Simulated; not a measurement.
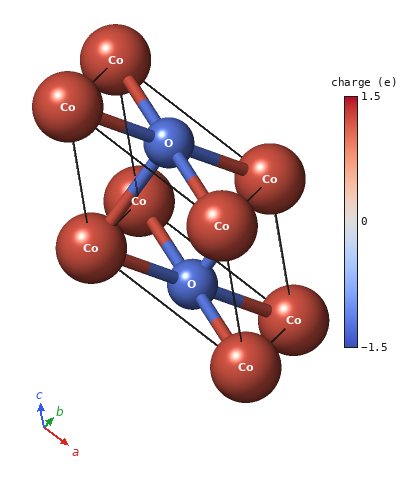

Drawn in the ball-and-stick manner and seen slightly off an axis. The lines enclose the simulation cell; boundary atoms appear with their images. The atoms of this CoO cell are coloured by their Bader charge.

Computational set-up: DFT LDA, scalar-relativistic, plane waves, PAW, a 420 eV plane-wave basis, a 20×20×20 sampling of the Brillouin zone, Gaussian smearing of 0.1 eV, collinear spins. The state is ferromagnetic. The pressure of the cell is -18 GPa.

Question: What charges do the elements carry?

Answer: Most positive: Co; most negative: O. Charges: about Co +1.2 e; O -1.2 e.

Origin of the cell: a structure as deposited in the Crystallography Open Database. Earlier steps of the study may have refined or changed the cell and positions. A calculation with the program used it as input.

At this level of theory the cell isn't at rest (stretched, at -18 GPa), so its distances can differ from those at equilibrium, the more so the softer the solid, and its magnetic state may change on relaxation.

Run time: the LDA single point behind this (2 atoms in its input) took 1.8 min on one thread of Intel Xeon Platinum 8259CL (Skylake/Cascade Lake). Launch command: `dft run input.yaml --threads 1 --pin off --max-ram 2560MiB --backend cpu --events-out ev --progress --plain --runs-dir out`. The host was shared with other jobs. The program was a development build.
